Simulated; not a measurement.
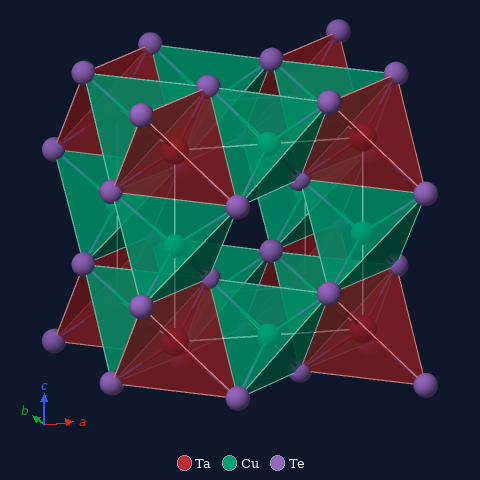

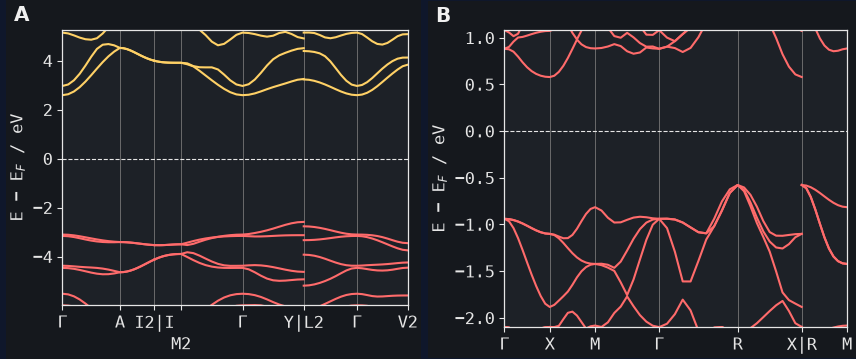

The first picture shows a structure, the second two computed band structures of different materials (energies from the Fermi level, put mid-gap where there is a gap). The structure was calculated with DFT, PBE, plane waves, PAW, no spin polarisation.

Question: Which plot belongs to the structure shown?

Answer: B. The structure is TaCu3Te4, space group P-43m (No. 215), 8 atoms in the cell, and the calculation gives a gap of 1.2 eV. The other plot: A is PNO, space group Cc, 6 atoms in the cell (PBE, gap 5.2 eV).

Time and hardware: of two timed runs behind this (PBE band structure), the shorter needed 6.6 s of wall time and the longer 25 s, on 4 threads of Arm Neoverse V1. Shared hosts; development build.
